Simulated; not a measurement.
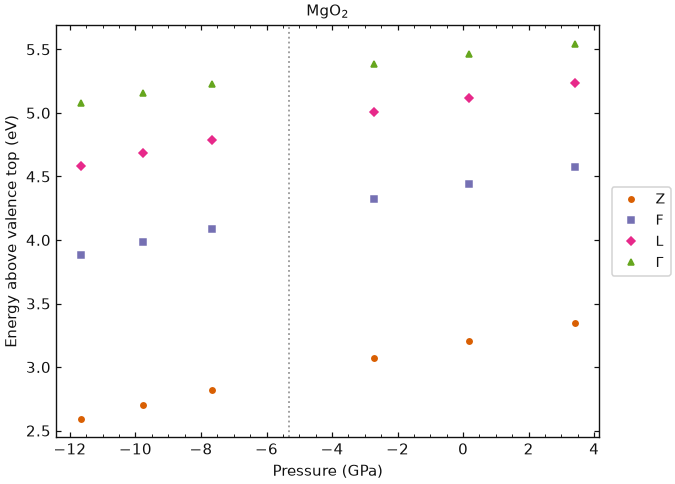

Lowest conduction level at each named k point, counted from the valence-band top at Z. In reduced coordinates of the cell that was run, Z is (0.5, 0.5, 0.5), F is (0.5, 0.5, 0) and L is (0.5, 0, 0). One run is left out (dotted line).

System: MgO2, space group R-3m, 3 atoms in the primitive cell. The cell is scaled at fixed shape and fractional positions. At 10.39 Å³/atom, a = 3.210 Å, c = 10.482 Å (hexagonal axes). Computed with an electronic-structure code: r2SCAN, all-electron LAPW, no spin polarisation, no spin-orbit coupling, 10×10×10 k mesh.

| pressure | Z (eV) | F (eV) | L (eV) | Γ (eV) | volume (Å³/atom) |
| --- | --- | --- | --- | --- | --- |
| −11.7 GPa | 2.59 | 3.88 | 4.59 | 5.08 | 11.01 |
| −9.8 GPa | 2.70 | 3.98 | 4.68 | 5.15 | 10.81 |
| −7.7 GPa | 2.82 | 4.09 | 4.79 | 5.23 | 10.60 |
| −2.7 GPa | 3.07 | 4.32 | 5.00 | 5.38 | 10.18 |
| 0.2 GPa | 3.20 | 4.44 | 5.12 | 5.46 | 9.97 |
| 3.4 GPa | 3.34 | 4.57 | 5.23 | 5.54 | 9.77 |

Fill in the row for −5.3 GPa.

Fits through the other points give 2.94 eV at Z, 4.20 eV at F, 4.89 eV at L and 5.31 eV at Γ (parabolas). The run itself gives 2.94, 4.20, 4.89 and 5.31 eV, within 0.01 eV of the estimates.

Which of these conduction levels is lowest, and does that change?

The lowest is the one at Z, over the whole range, so among these points the gap stays direct.

LDA, GGA and most meta-GGA functionals understate gaps. The cell comes from a database of computed structures, and whether it is the stable form of this composition wasn't checked.

Wall time of the runs with 3 atoms in the input: r2SCAN band structure, 16 s on 2 threads of Arm Neoverse V2; r2SCAN single point (6 runs), 22 to 23 s each on 2 threads of Arm Neoverse V1. Launch command of the longest: `dft run input.yaml --threads 2 --pin off --max-ram 6144MiB --backend cpu --events-out ev --progress --plain --runs-dir out`. This isn't a like-for-like benchmark. The hosts were shared, so the times are rough. The program was a development build.
